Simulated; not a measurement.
**ScAlN2: density, localisation and related maps**

Input

```
crystal:
  lattice:
    - [-2.199484, 2.199484, 4.1986215]
    - [2.199484, -2.199484, 4.1986215]
    - [2.199484, 2.199484, -4.1986215]
  atoms:
    - { symbol: Sc, position: [0.75, 0.25, 0.5] }
    - { symbol: Sc, position: [0.0, 0.0, 0.0] }
    - { symbol: Al, position: [0.25, 0.75, 0.5] }
    - { symbol: Al, position: [0.5, 0.5, 0.0] }
    - { symbol: "N", position: [0.487514, 0.987514, 0.5] }
    - { symbol: "N", position: [0.262486, 0.262486, 0.0] }
    - { symbol: "N", position: [0.012486, 0.512486, 0.5] }
    - { symbol: "N", position: [0.737514, 0.737514, 0.0] }
basis:
  ecutwfc: 420
kpoints:
  mp_grid: { grid: [10, 10, 10] }
hamiltonian:
  xc: pbesol
scf:
  occupations: { method: gaussian, width: 0.02 }
output:
  forces: true
  stress: true
  eigenvalues: true
  write_density: true
  write_potential: true
  elf: true
  volumetric_format: npy
relax:
  adjacent_minimum: "off"
  f_tol: 0.005
  max_steps: 80
  cell: { stress_tol: 0.05 }
```

Launched as:

```sh
dft run input.yaml --threads 2 --pin off --max-ram 5120MiB --backend cpu --events-out ev --progress --plain --runs-dir out
```

Below, planes, directions and counts refer to the conventional cell (a = 4.35 Å, b = 4.35 Å, c = 8.35 Å, α = 90.00°, β = 90.00°, γ = 90.00°).

The fields are those of the run's last geometry, not of the input's.

Space group I4₁/amd; a structure from a database of computed crystals, not necessarily the ambient phase.

Computed with an electronic-structure code, DFT PBEsol, scalar-relativistic, plane waves, PAW.

In a PAW calculation such maps are meaningful between the atoms, not at the nuclei.

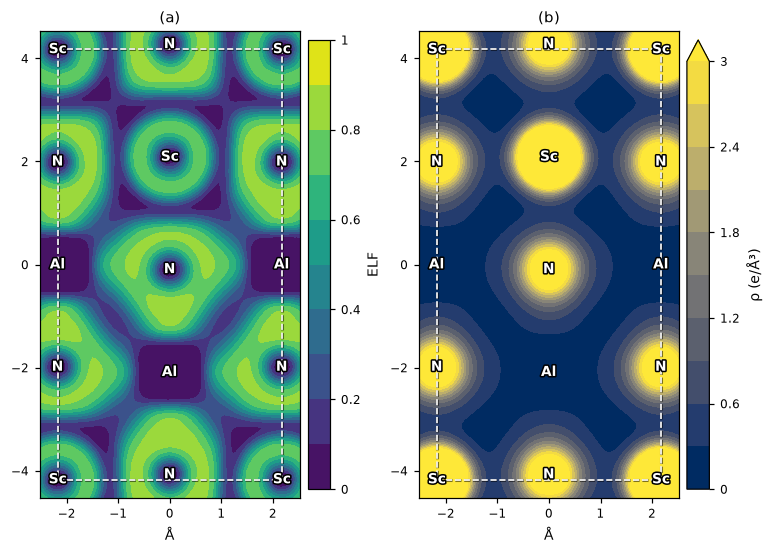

Figure 1. (a) electron localisation function; (b) valence electron density on the (100) plane of the conventional cell.

> What do the fields say about this system?

- Atoms in the plane: Sc, Al and N.
- Al–N (1.99 Å): the density is about 0.57 e/Å³ at the midpoint; the ELF peaks at about 0.85 in the valence shell of N, 0.7 Å from its nucleus, and is about 0.85 at the midpoint.
- Sc–N (2.18 Å): ρ at the midpoint is about 0.48 e/Å³; the ELF peaks at about 0.85 in the valence shell of N, 0.7 Å from its nucleus, and is about 0.20 at the midpoint: no localised pair shows between them.
- Al–N (2.18 Å): ρ is about 0.4 e/Å³ halfway; the ELF peaks at about 0.80 in the valence shell of N, 0.7 Å from its nucleus, and is about 0.70 at the midpoint.
- Between the atoms the lowest density in this plane is 0.15 e/Å³.
- The features right at Sc lie inside the PAW spheres, where the map follows smoothed inner orbitals and isn't to be read closely.

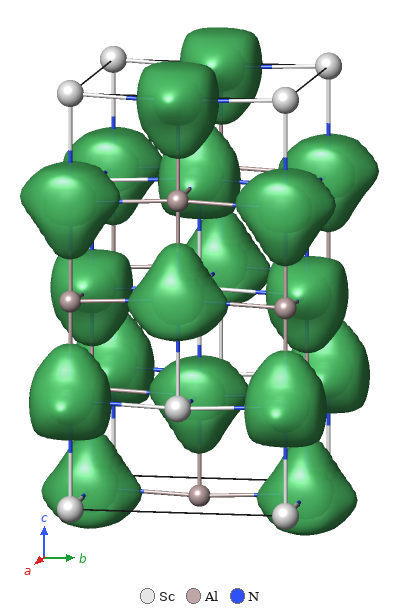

Figure 2. Isosurface of the ELF at 0.75 (green), seen slightly off an axis. Core shells and regions of very low density are left out. Sticks mark near contacts.

> Describe the localisation domains.

At this value the surface marks out eight regions on N in which the atom's valence shell and bonds are merged, counted in one cell of 16 atoms. Regions shared between cells count once.

> Metal or insulator at this level of theory?

It is gapped, with a Kohn–Sham gap of 0.86 eV on the k-point mesh, an upper bound to the gap of this method.

Run time: a run of the PBEsol cell relaxation behind this (8 atoms in its input) took 3.8 min of wall time on 2 threads of Intel Xeon at 2.5 GHz (Skylake/Cascade Lake), with a peak memory of 0.57 GiB. The host was shared, and the program was a development build.
